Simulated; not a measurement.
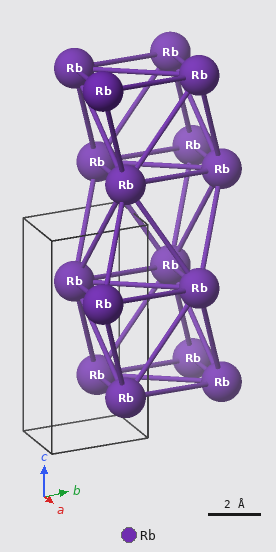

Reference structure: a symmetric starting cell of Rb. Style: ball-and-stick. Shown: the cell of the calculation, repeated 2 × 2 × 2 with one cell outlined, slightly off an axis.

Computed with an electronic-structure code, DFT PBEsol, scalar-relativistic, plane waves, PAW. Set-up: plane-wave cutoff 420 eV; k-point mesh 9 × 9 × 6; occupations gaussian; smearing width 0.1 eV; no spin polarisation.

Now this is done to it. The cell is strained by +2.5 % along c and +5.5 % across it (volume +14.1 %), the atoms keeping their fractional coordinates. No relaxation follows. The starting cell wasn't computed here and needn't be at equilibrium, so the pressure needn't be due to the change alone.

Q: What does the calculation give for the changed structure?

A: The pressure is −0.4 GPa (not all of it need come from the change, since the unchanged cell can be under pressure at this level too). All forces vanish by symmetry. Near-neighbour distances before and after: Rb–Rb 5.088 → 5.368 Å, Rb–Rb 5.143 → 5.322 Å. The space group stays P6_3/mmc (No. 194).

The changed structure in the same view:

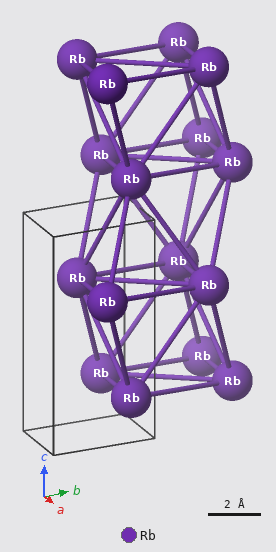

The PBEsol single point behind this (2 atoms in its input) needed 12 s (wall time) on one thread (processor not recorded). Command: `dft run input.yaml --threads 1 --pin off --max-ram 1331MiB --backend cpu --events-out ev --progress --plain --runs-dir out`. The program was a development build.
